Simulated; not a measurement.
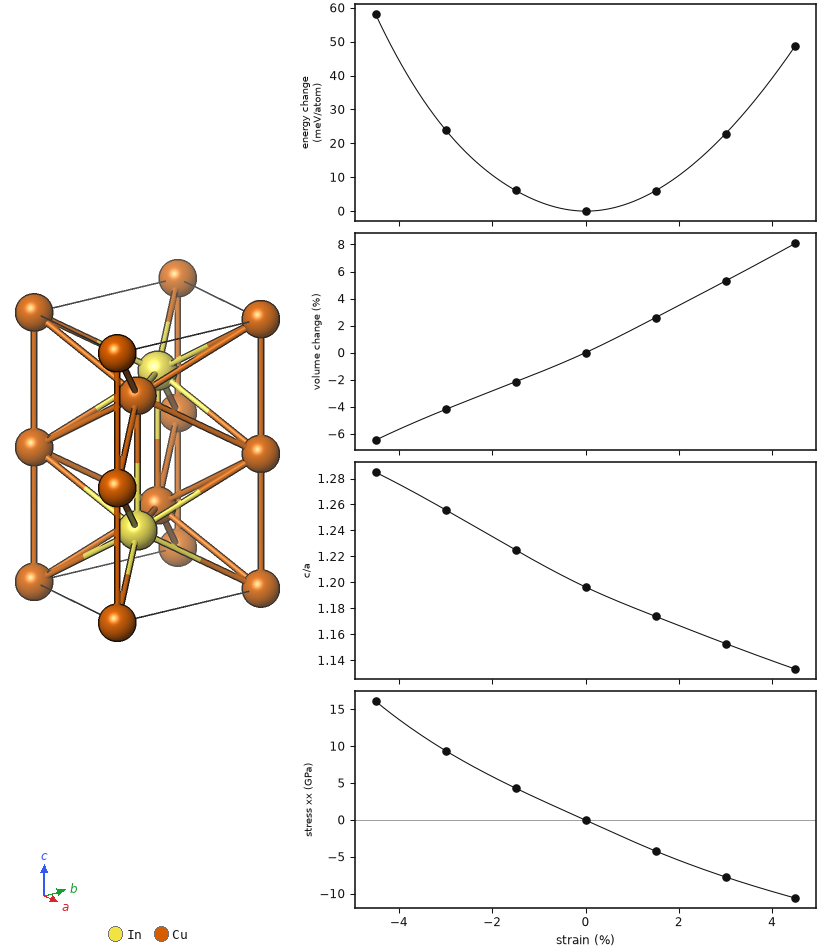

The picture above shows the energy change, volume change, c/a and stress xx against strain for InCu₂, space group P6_3/mmc (No. 194). The cell is drawn beside the plot.

Cell as given: a = 4.393 Å, b = 4.393 Å, c = 5.257 Å, α = 90.00°, β = 90.00°, γ = 120.00°; 6 atoms.

Computed with an electronic-structure code: energy, stress and cell of a relaxed crystal along a series of strains, atoms and what the cell freedom names relaxed within the symmetry; stress is positive in compression; plane waves with PAW datasets, Γ-centred k mesh; energies extrapolated to zero smearing. Level: PBEsol, no spin polarisation.

- wave cutoff: 420 eV
- k mesh: 12×12×8
- occupations: Gaussian
- smearing width: 0.1 eV
- strain kind: biaxial in the ab plane
- cell freedom: length and tilt of c free

The stress yy equals the stress xx.

The numbers behind the figure:

```
strain (%)  energy change (meV/atom)  volume change (%)     c/a  stress xx (GPa)
      -4.5                     58.09              -6.47  1.2848            16.09
      -3.0                     23.98              -4.20  1.2559             9.39
      -1.5                      6.12              -2.16  1.2250             4.31
       0.0                      0.00               0.00  1.1965            -0.04
       1.5                      6.02               2.59  1.1739            -4.22
       3.0                     22.84               5.30  1.1530            -7.74
       4.5                     48.86               8.09  1.1333           -10.61
```

Wall time of the runs with 6 atoms in the input: PBEsol single point, 26 s on one thread of Arm Neoverse V2; PBEsol cell relaxation (6 runs), 1.9 to 3.4 min each on one thread of Arm Neoverse V1. Launch command: `dft run input.yaml --threads 1 --pin off --max-ram 2560MiB --backend cpu --events-out ev --progress --plain --runs-dir out`. Each time covers all that its run computed. The hosts were shared, and the program was a development build.
